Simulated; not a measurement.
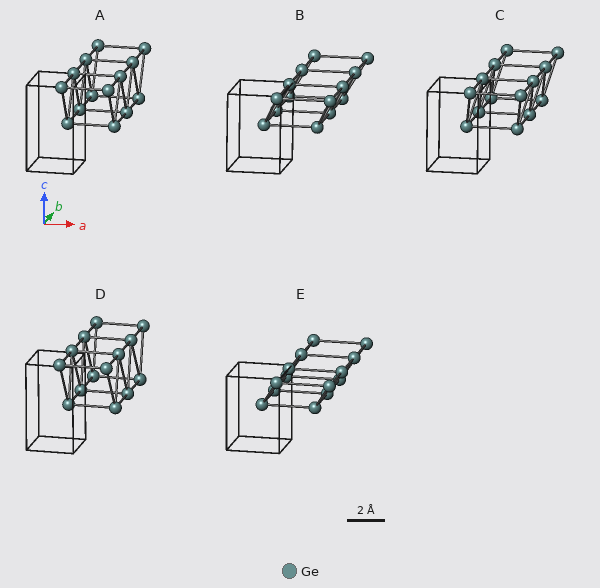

5 geometries from one relaxation of solid Ge (set up in P-1), in shuffled order. A ball-and-stick model of the cell of the calculation, repeated 2 × 3 × 1 with one cell outlined, seen slightly off an axis.

The run lets cell and atoms move, from this start: a zone-boundary wave of random shape, sigma 0.15 A.

Computed with an electronic-structure code, Kohn-Sham DFT of a periodic cell, r2SCAN, built-in PAW. (plane-wave cutoff 500 eV; k-point mesh 9 × 9 × 6; occupations fermi-dirac; smearing width 0.05 eV; no spin polarisation; cell and atoms relaxed; force threshold 0.01 eV/Å; at most 40 steps)

Q: Order the frames from highest to lowest energy.

A: E, B, C, D, A. They are steps 0, 1, 3, 5, 15, at +297 meV per atom, +191 meV per atom, +122 meV per atom, +28.0 meV per atom relative to the last. After 13 accepted moves (15 points after the start) the energy has fallen by 297 meV per atom. Largest force component: 1.4 eV/Å at the start, 0.00022 eV/Å at the end. Pressure: 8.16 GPa at the start and 0.01 GPa at the end. The line search rejected the trial step at point 6 of the run, counted from 0. At 1 point the geometry stayed and the basis and grid were re-selected for the new cell (energy shift of 0.4 meV per atom at most each time). The largest moves relative to the cell, 0.56 Å, are those of Ge atoms. Cell: a 2.968 → 2.620 Å (−11.7 %), b 2.968 → 2.925 Å (−1.4 %), c 4.197 → 4.873 Å (+16.1 %). Volume +1.1 %. Among the contacts that change: Ge–Ge 2.968 → 2.620 Å, Ge–Ge 2.511 → 2.842 Å, Ge–Ge 3.147 → 2.841 Å, Ge–Ge 2.547 → 2.841 Å. Bond angles that change, for instance: Ge–Ge–Ge 63.0° → 90.0°, Ge–Ge–Ge 117.0° → 90.0°, Ge–Ge–Ge 71.8° → 62.0°. The space group (tolerance 0.01 Å) goes from P-1 (No. 2) to Cmmm (No. 65). Cost: 3.7 min on 2 threads of Intel(R) Xeon(R) Processor @ 2.70GHz, on a shared host, peak memory 0.59 GiB.
